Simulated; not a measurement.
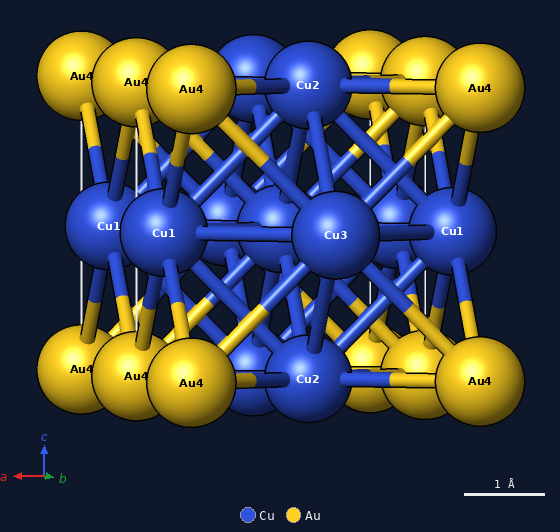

The starting point is a crystal of Cu3Au (set up in Pm-3m). Style: ball-and-stick. Shown: the cell of the calculation, repeated 1 × 2 × 1 with one cell outlined, from a free direction.

Method: DFT PBEsol, scalar-relativistic, plane waves, PAW. Settings: plane-wave cutoff 420 eV; k-point mesh 14 × 14 × 14; occupations gaussian; smearing width 0.1 eV; no spin polarisation.

Now this is done to it. Uniaxial strain along c, −2.0 %, is applied. The a and b axes and the atoms are relaxed.

Input
```yaml
crystal:
  lattice:
    - [3.7314022979, 0.0, 0.0]
    - [0.0, 3.7314022979, 0.0]
    - [0.0, 0.0, 3.6385813452]
  atoms:
    - { symbol: Cu, position: [0.0, 0.5, 0.5] }
    - { symbol: Cu, position: [0.5, 0.5, 0.0] }
    - { symbol: Cu, position: [0.5, 0.0, 0.5] }
    - { symbol: Au, position: [0.0, 0.0, 0.0] }
basis:
  ecutwfc: 420
kpoints:
  mp_grid: { grid: [14, 14, 14] }
hamiltonian:
  xc: pbesol
scf:
  occupations: { method: gaussian, width: 0.1 }
output:
  forces: true
  stress: true
  eigenvalues: true
relax:
  adjacent_minimum: "off"
  f_tol: 0.008
  max_steps: 40
  cell: { stress_tol: 0.015, fix: [c, angles] }
```

Command:
```bash
dft run input.yaml --threads 1 --pin off --max-ram 2560MiB --backend cpu --events-out ev --progress --plain --runs-dir out
```

Q: What is the effect?

A: The drawn cell changes as follows: a = b 3.713 → 3.745 Å (+0.9 %), c 3.713 → 3.639 Å (−2.0 %); the volume changes by −0.3 %. The atoms keep their places relative to the cell (all moves are under 0.005 Å). Near-neighbour distances before and after: Au–Cu 2.625 → 2.611 to 2.648 Å, Cu–Cu 2.625 → 2.611 to 2.648 Å. The space group (tolerance 0.01 Å) goes from Pm-3m (No. 221) to P4/mmm (No. 123). The energy rises by 1.5 meV per atom. Pressure: 0.0 GPa before, 0.6 GPa after. The principal stresses (compression positive) are 1.7 GPa along c and none across it. It is metallic before and after.

Drawn alike, the variant:

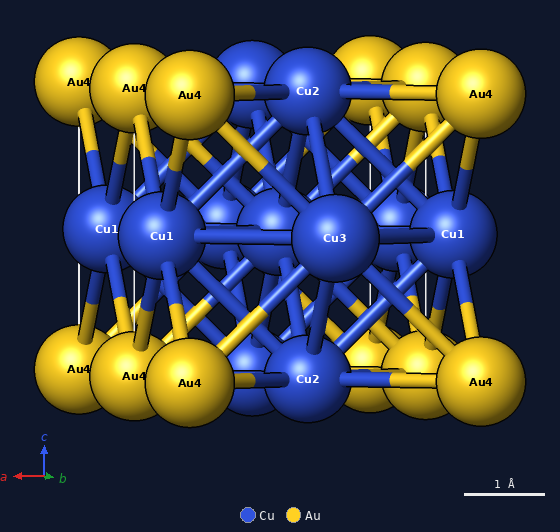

Wall times with 4 atoms in the input, where recorded: PBEsol single point, 17 s; PBEsol cell relaxation, 2.6 min. They ran on one thread of Intel Xeon Platinum 8488C (Sapphire Rapids). Each time covers all that its run computed. The hosts were shared, and the program was a development build.
